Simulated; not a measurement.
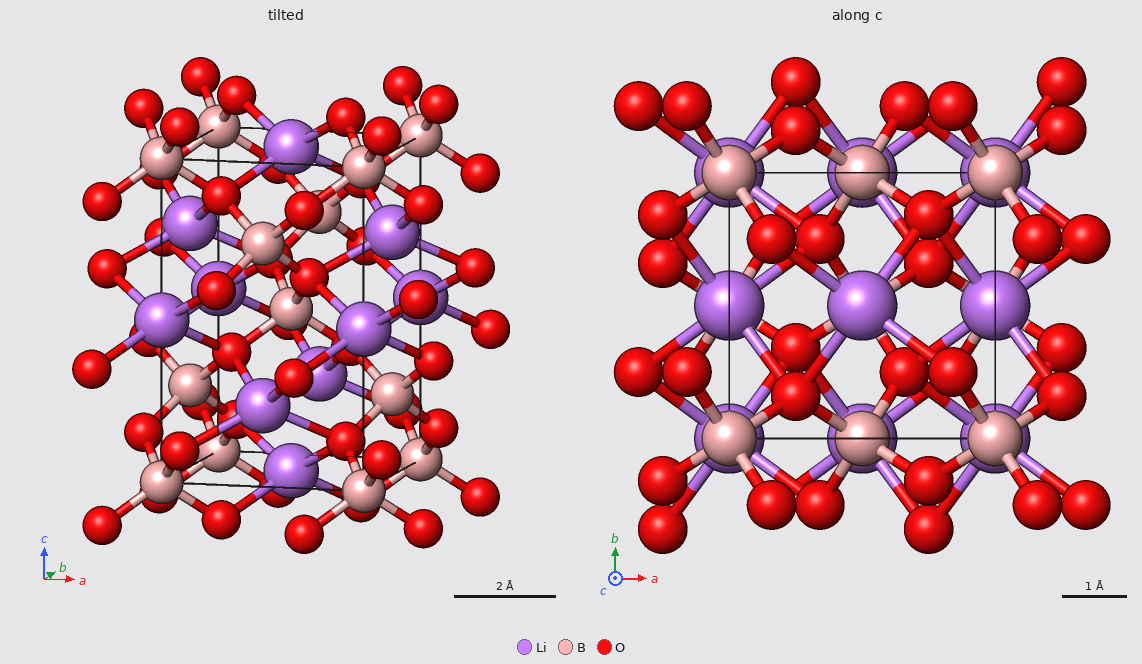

Ball-and-stick representation of a periodic structure, projected slightly off an axis and along the c axis. Atoms at the boundary of the conventional unit cell (the box) are drawn once for each face, edge or corner they touch. A few atoms beyond the faces are included.

The composition is LiBO2.

Question: Identify the structure type.

Answer: Chalcopyrite.

Question: What lies around Li?

Answer: Each Li has four O at about 1.9 Å.

Question: Describe the environment of the B atoms.

Answer: Each B has four O in a tetrahedral arrangement at about 1.5 Å.

Question: Does the bonding give isolated units, chains, sheets or a framework?

Answer: The bonds build a three-dimensional framework.

Its origin is a structure listed in the Materials Project. Earlier steps of the study may have refined or changed the cell and positions. It was run through an electronic-structure code as a DFT input.

At this level of theory the cell isn't at rest (compressed, at 5 GPa), so its distances can differ from those at equilibrium, the more so the softer the solid.

Run time: the PBE single point behind this (8 atoms in its input) took 2.1 s of wall time on 4 threads of Arm Neoverse N1, with a peak memory of 0.44 GiB. The host was shared, so the time is rough. The program was a development build.
